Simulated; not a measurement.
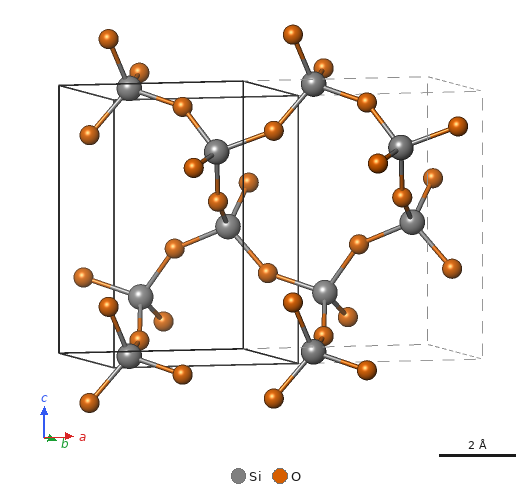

Ball-and-stick drawing of the structure, looking from a general direction. The picture spans 2×1×1 cells, one conventional unit cell being drawn with solid lines. Some neighbours outside the box are added. Cell: a = 5.084 Å, b = 5.084 Å, c = 7.101 Å, α = 90.00°, β = 90.00°, γ = 90.00°.

Characterise what is shown.

Its composition is SiO$_{2}$. Symmetry: P4_12_12 (No. 92), primitive tetragonal lattice. Atoms per cell: 12 (4 Si, 8 O). Each Si atom is coordinated by four O in a tetrahedral arrangement at about 1.6 Å. O sits among two Si in a bent arrangement at about 1.6 Å. The bonds build a three-dimensional framework.

The structure was taken from a measured structure from the Crystallography Open Database. Earlier steps of the study, as a rule a relaxation of our own, may have changed the cell and positions, so they can lie some per cent off the listed ones. An electronic-structure calculation with the program was run on it.

A run of the calculation behind this (12 atoms in its input, 3 SCF iterations) took 21 s of wall time on 4 threads of Intel Xeon at 2.5 GHz (Skylake/Cascade Lake), with a peak memory of 0.56 GiB. The host was shared with other jobs. The program was a development build.
